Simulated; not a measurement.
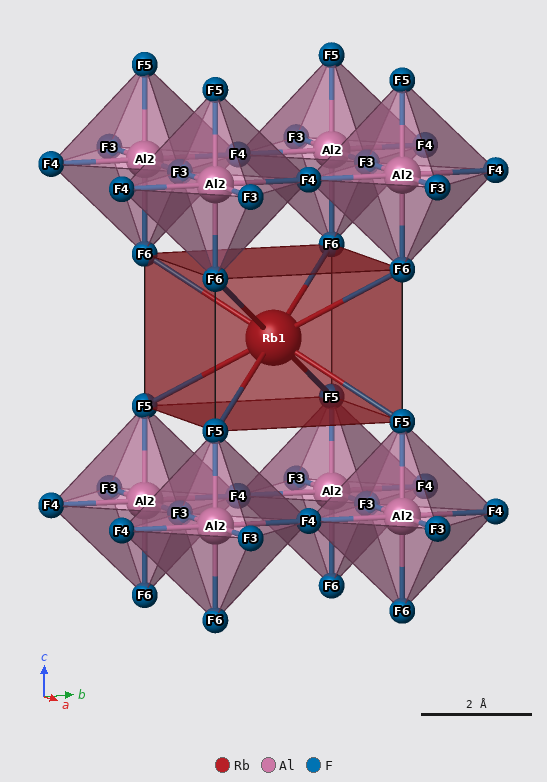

**Figure 1.** The structure (polyhedral view of the cell of the calculation, seen slightly off an axis; polyhedra are completed across the faces of the cell; atoms are numbered from 1 in the order of the input).

## What a change does: single-point calculation on RbAlF4

System: RbAlF4 (P4/mmm, 6 atoms in the cell).
Method of run A: DFT PBE, scalar-relativistic, plane waves, PAW, no spin polarisation.

The structure derives from an entry of the Crystallography Open Database. Text and figures count atoms from 1; the logs count them from 0 in places.

**Input file, run A**
```yaml
crystal:
  lattice:
    - [3.6586, 0.0, 0.0]
    - [0.0, 3.6586, 0.0]
    - [0.0, 0.0, 6.3061]
  atoms:
    - { symbol: Rb, position: [0.5, 0.5, 0.5] }
    - { symbol: Al, position: [0.0, 0.0, 0.0] }
    - { symbol: F, position: [0.5, 0.0, 0.0] }
    - { symbol: F, position: [0.0, 0.5, 0.0] }
    - { symbol: F, position: [0.0, 0.0, 0.277] }
    - { symbol: F, position: [0.0, 0.0, 0.723] }
basis:
  ecutwfc: 420
  fft_grid_basis: typed
kpoints:
  mp_grid: { grid: [8, 8, 4] }
hamiltonian:
  xc: pbe
  pseudopotentials: { kind: paw }
scf:
  occupations: { method: gaussian, width: 0.05 }
output:
  forces: true
  stress: true
  eigenvalues: true
  bader: true
  write_density: true
  volumetric_format: npy
  elf: true
```

Command:
```bash
dft run input.yaml --threads 2 --pin off --max-ram 4096MiB --backend cpu --events-out ev --progress --plain --runs-dir out
```

Hardware: 2 threads of Arm Neoverse N1, 98 GiB of memory available, shared host.

**Output, shortened to warnings, some set-up lines, iterations and results (run A)**
```
Basis set: ecut = 420 eV, 1661 PW (Γ), exchange–correlation on 50×50×90 points (8 copies of the dense FFT grid, shifted against one another)
Symmetry: 16 space group operations
k-points: 45 of 256
Initial density: superposition of atomic densities (neutral atoms: chi_scale 0, normalization atom), corrected by the library's trained network
[...]
SCF iter   1: F=—  HF=-7047.166436 eV  |F-HF|=—  |Δ(HF+E_count)|=         —  Δρ=5.48e-4  dr2=8.00e-5  ethr=1.77e-3  ⟨swp⟩=7.1  Hψ=6369  notcnv=0  defer=2
SCF iter   2: F=—  HF=-7047.165370 eV  |F-HF|=—  |Δ(HF+E_count)|=   1.07e-3  Δρ=4.49e-4  dr2=8.46e-5  ethr=2.00e-7  ⟨swp⟩=3.3  Hψ=2905  notcnv=0  defer=6
SCF iter   3: F=—  HF=-7047.165456 eV  |F-HF|=—  |Δ(HF+E_count)|=   8.68e-5  Δρ=1.76e-4  dr2=7.14e-6  ethr=2.00e-7  ⟨swp⟩=2.0  Hψ=1858  notcnv=0  defer=6
SCF iter   4: F=—  HF=-7047.165532 eV  |F-HF|=—  |Δ(HF+E_count)|=   7.57e-5  Δρ=8.56e-5  dr2=3.47e-6  ethr=1.79e-8  ⟨swp⟩=2.0  Hψ=1945  notcnv=0  defer=6
SCF iter   5: F=—  HF=-7047.165535 eV  |F-HF|=—  |Δ(HF+E_count)|=   2.31e-6  Δρ=2.52e-5  dr2=3.02e-7  ethr=8.67e-9  ⟨swp⟩=2.0  Hψ=1643  notcnv=0  defer=6
SCF iter   6: F=—  HF=-7047.165535 eV  |F-HF|=—  |Δ(HF+E_count)|=   2.94e-7  Δρ=1.38e-5  dr2=1.08e-7  ethr=2.50e-10  ⟨swp⟩=8.3  Hψ=5461  notcnv=0
SCF iter   7: F=-7047.165535 eV  HF=-7047.165535 eV  |F-HF|=1.09e-9  |Δ(HF+E_count)|=   1.73e-8  Δρ=2.28e-6  dr2=3.14e-9  ethr=2.50e-10  ⟨swp⟩=4.1  Hψ=3858  notcnv=0
SCF 1 converged in 7 iterations: F = -7047.165535 eV  dr2 = 3.14e-9
SCF converged after 7 iterations
Free energy (F): -7047.165535 eV
Harris-Foulkes:  -7047.165535 eV  (|F-HF|=1.09e-9)
Internal energy: -7047.165535 eV  (E = F + TS)
E sigma→0 (E₀):  -7047.165535 eV
Fermi energy:    5.539970 eV
--- Per-component energies (eV) ---
  E_band       = -216.950575
  E_kinetic    = 1053.633397
  E_local      = -3061.775250  (includes V_loc(G=0)·N_el)
  E_nonlocal   = 476.224284
  E_hartree    = 1100.849690
  E_xc         = -493.220056
  E_vxc        = -579.899306  (∫ρ·V_xc dr)
  E_paw        = -3889.101135  (= ΣΔE_a)
  E_vpaw       = -306.838722  (= ΣTr[D̂ρ^β])
  E_aug_tail   = 0.008431  (compensation charges beyond the density's cutoff)
  E_ewald      = -2233.784898
  E_smearing   = -0.000000  (= −TS)
  E_closure    = 0.000000  (closes the sum)
  Σ components = -7047.165535   (vs F -7047.165535, Δ=0.00e0)
--- Forces (eV/Å), atoms counted from 1 ---
  atom   1  Rb     0.00000000     0.00000000     0.00000000
  atom   2  Al    -0.00000000     0.00000000     0.00000000
  atom   3  F      0.00000000    -0.00000000     0.00000000
  atom   4  F      0.00000000     0.00000000     0.00000000
  atom   5  F      0.00000000     0.00000000     0.68773639
  atom   6  F      0.00000000     0.00000000    -0.68773639
  max |Σ_I F_I| component: 2.86e-29 eV/Å
--- Stress (GPa, compression-positive) ---
        3.975039       0.000000       0.000000
        0.000000       3.975039       0.000000
        0.000000       0.000000       5.600800
  P = ⅓ Tr σ = 4.5170 GPa (45.170 kbar)
--- Bader charges: 6 sites ---
  site symbol  charge [e]  shift [e]
     0     Rb      0.9099     0.0000
     1     Al      2.6139     0.0023
     2      F     -0.8898     0.0005
     3      F     -0.8898     0.0005
     4      F     -0.8721     0.0006
     5      F     -0.8721     0.0006
  estimated error of the sums over rays = 3.0e-4 e
```

Run B used a changed input.

**The two runs side by side**

| quantity | run A | run B |
| --- | --- | --- |
| outcome | converged | converged |
| free energy per atom (eV) | −1174.5276 | −1174.5159 |
| gap on the mesh (eV) | 7.17 | 7.15 |
| pressure (GPa) | 4.52 | 4.94 |
| largest force (eV/Å) | 0.688 | 1.648 |
| SCF iterations | 7 | 6 |
| irreducible k-points | 45 | 132 |
| plane waves at Γ | 1661 | 1661 |
| wall time (shared host) | 31 s | 54 s |

What was changed in the input?

The change (lines with − go, lines with + come):
```diff
-    - { symbol: F, position: [0.5, 0.0, 0.0] }
+    - { symbol: F, position: [0.4786232184, 0.0142081394, 0.0054501009] }
-  elf: true
```

With the same functional and potentials, run B lies 11.7 meV per atom higher. The pressure goes from 4.52 to 4.94 GPa. The largest force goes from 0.688 to 1.648 eV/Å. The SCF takes 6 iterations against 7. The irreducible k-points go from 45 to 132. On the same kind of shared host run B took about 1.7 times as long.

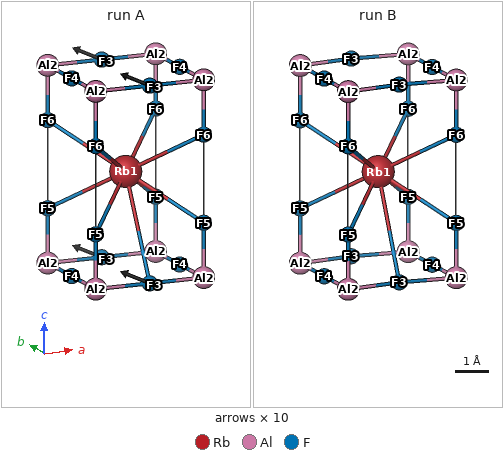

**Figure 2.** The two input geometries at one scale (ball-and-stick view of the cell of the calculation, seen slightly off an axis). The black arrows on the first give the shifts of the atoms relative to the cell, magnified 10 times. The largest move is that of F3, 0.10 Å. Rb and Al stay in place. The cell doesn't change. Among the contacts that change: Al2–F3 1.829 → 1.909 Å, Rb1–F3 3.645 → 3.590 Å.

**Output, shortened to warnings, some set-up lines, iterations and results (run B)**
```
Basis set: ecut = 420 eV, 1661 PW (Γ), exchange–correlation on 50×50×90 points (8 copies of the dense FFT grid, shifted against one another)
Symmetry: 1 space group operations
k-points: 132 of 256 (time reversal used)
Initial density: superposition of atomic densities (neutral atoms: chi_scale 0, normalization atom), corrected by the library's trained network
[...]
SCF iter   1: F=—  HF=-7047.095759 eV  |F-HF|=—  |Δ(HF+E_count)|=         —  Δρ=5.79e-4  dr2=1.04e-4  ethr=1.77e-3  ⟨swp⟩=7.4  Hψ=18857  notcnv=0  defer=4
SCF iter   2: F=—  HF=-7047.096441 eV  |F-HF|=—  |Δ(HF+E_count)|=   6.82e-4  Δρ=4.65e-4  dr2=8.99e-5  ethr=2.61e-7  ⟨swp⟩=3.4  Hψ=8456  notcnv=0  defer=13
SCF iter   3: F=—  HF=-7047.095263 eV  |F-HF|=—  |Δ(HF+E_count)|=   1.18e-3  Δρ=1.81e-4  dr2=8.42e-6  ethr=2.25e-7  ⟨swp⟩=2.0  Hψ=5447  notcnv=0  defer=2
SCF iter   4: F=—  HF=-7047.095328 eV  |F-HF|=—  |Δ(HF+E_count)|=   6.53e-5  Δρ=8.69e-5  dr2=2.99e-6  ethr=2.11e-8  ⟨swp⟩=2.0  Hψ=5183  notcnv=0  defer=2
SCF iter   5: F=—  HF=-7047.095335 eV  |F-HF|=—  |Δ(HF+E_count)|=   6.82e-6  Δρ=3.29e-5  dr2=5.36e-7  ethr=7.47e-9  ⟨swp⟩=2.0  Hψ=5020  notcnv=0  defer=2
SCF iter   6: F=-7047.095335 eV  HF=-7047.095335 eV  |F-HF|=3.11e-8  |Δ(HF+E_count)|=   3.88e-7  Δρ=1.29e-5  dr2=9.04e-8  ethr=2.50e-10  ⟨swp⟩=6.1  Hψ=16012  notcnv=0
SCF 1 converged in 6 iterations: F = -7047.095335 eV  dr2 = 9.04e-8
SCF converged after 6 iterations
Free energy (F): -7047.095335 eV
Harris-Foulkes:  -7047.095335 eV  (|F-HF|=3.11e-8)
Internal energy: -7047.095335 eV  (E = F + TS)
E sigma→0 (E₀):  -7047.095335 eV
Fermi energy:    5.539128 eV
--- Per-component energies (eV) ---
  E_band       = -216.953549
  E_kinetic    = 1053.850724
  E_local      = -3064.709562  (includes V_loc(G=0)·N_el)
  E_nonlocal   = 476.314211
  E_hartree    = 1102.225841
  E_xc         = -493.257636
  E_vxc        = -579.945090  (∫ρ·V_xc dr)
  E_paw        = -3889.165977  (= ΣΔE_a)
  E_vpaw       = -306.907758  (= ΣTr[D̂ρ^β])
  E_aug_tail   = 0.008382  (compensation charges beyond the density's cutoff)
  E_ewald      = -2232.361318
  E_smearing   = -0.000000  (= −TS)
  E_closure    = -0.000000  (closes the sum)
  Σ components = -7047.095335   (vs F -7047.095335, Δ=0.00e0)
--- Forces (eV/Å), atoms counted from 1 ---
  atom   1  Rb    -0.00348755    -0.00435760    -0.02733396
  atom   2  Al    -0.85504839     0.02645711     0.08639955
  atom   3  F      1.63145461    -0.16892456    -0.16000805
  atom   4  F     -0.30395615     0.20499412    -0.03743724
  atom   5  F     -0.25256439    -0.03124625     0.77215635
  atom   6  F     -0.21610804    -0.02693176    -0.63380281
  max |Σ_I F_I| component: 2.90e-4 eV/Å
--- Stress (GPa, compression-positive) ---
        5.056019       0.020451      -0.014512
        0.020451       4.053036      -0.025882
       -0.014511      -0.025882       5.700317
  P = ⅓ Tr σ = 4.9365 GPa (49.365 kbar)
--- Bader charges: 6 sites ---
  site symbol  charge [e]  shift [e]
     0     Rb      0.9098     0.0000
     1     Al      2.6134     0.0024
     2      F     -0.8896     0.0007
     3      F     -0.8896     0.0005
     4      F     -0.8715     0.0006
     5      F     -0.8725     0.0006
  estimated error of the sums over rays = 2.4e-4 e
```
